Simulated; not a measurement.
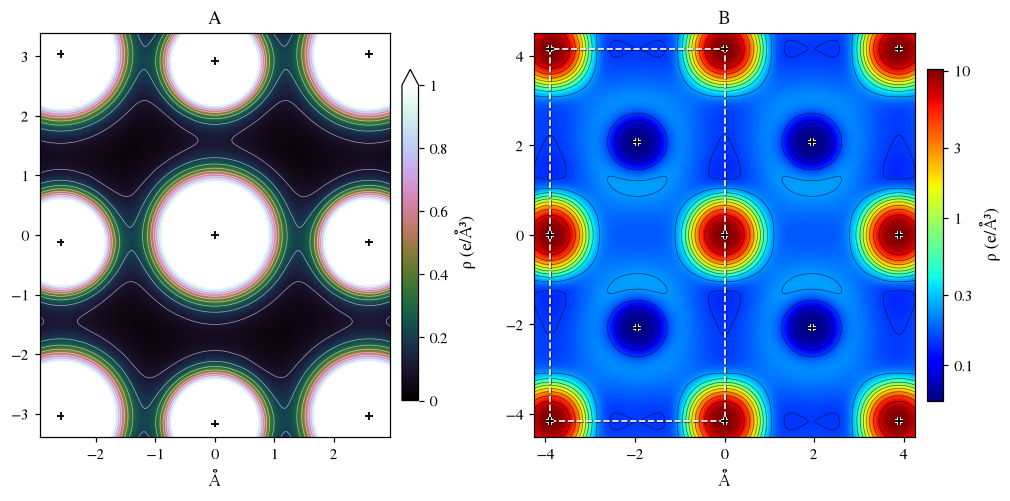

The valence pseudo-density of 2 systems, each on a plane through atoms (crosses mark nuclei in the plane).

Theory: DFT r2SCAN, scalar-relativistic, plane waves, PAW.

System 1: TlF, the (010) plane of the conventional cell. Space group Fmm2; changed on purpose from its base cell (all F atoms moved +0.125 Å, as atom 2 along Cartesian [0 0 1]).

System 2: Ti3Al5, the (010) plane of the conventional cell. Space group P4/mmm; a cell that goes back to a database of computed crystals (as listed there, or changed since), not necessarily the ambient phase; computed without spin polarisation.

```yaml
crystal:
  lattice:
    - [3.89829, 0.00000, 0.00000]
    - [0.00000, 3.89829, 0.00000]
    - [0.00000, 0.00000, 8.32493]
  atoms:
    - { symbol: Ti, position: [0.00000, 0.00000, 0.50000] }
    - { symbol: Ti, position: [0.50000, 0.50000, 0.00000] }
    - { symbol: Ti, position: [0.50000, 0.50000, 0.50000] }
    - { symbol: Al, position: [0.00000, 0.50000, 0.25133] }
    - { symbol: Al, position: [0.00000, 0.50000, 0.74867] }
    - { symbol: Al, position: [0.50000, 0.00000, 0.25133] }
    - { symbol: Al, position: [0.50000, 0.00000, 0.74867] }
    - { symbol: Al, position: [0.00000, 0.00000, 0.00000] }
```

> Which map belongs to which system?

Panel A is system 1, TlF: the plane holds Tl and F. Tl–F (2.59 Å): ρ is about 0.24 e/Å³ halfway. Panel B is system 2, Ti3Al5: the plane holds Ti and Al.

Time and hardware: of two timed runs behind this (r2SCAN single point; inputs of 2 to 8 atoms), the shorter took 14 s of wall time and the longer 28 s, on 1 to 2 threads of Arm Neoverse V1 or Arm Neoverse V2. Launch command of the longer: `dft run input.yaml --threads 2 --pin off --max-ram 5120MiB --backend cpu --events-out ev --progress --plain --runs-dir out`. The hosts were shared, so the times are rough. The program was a development build.
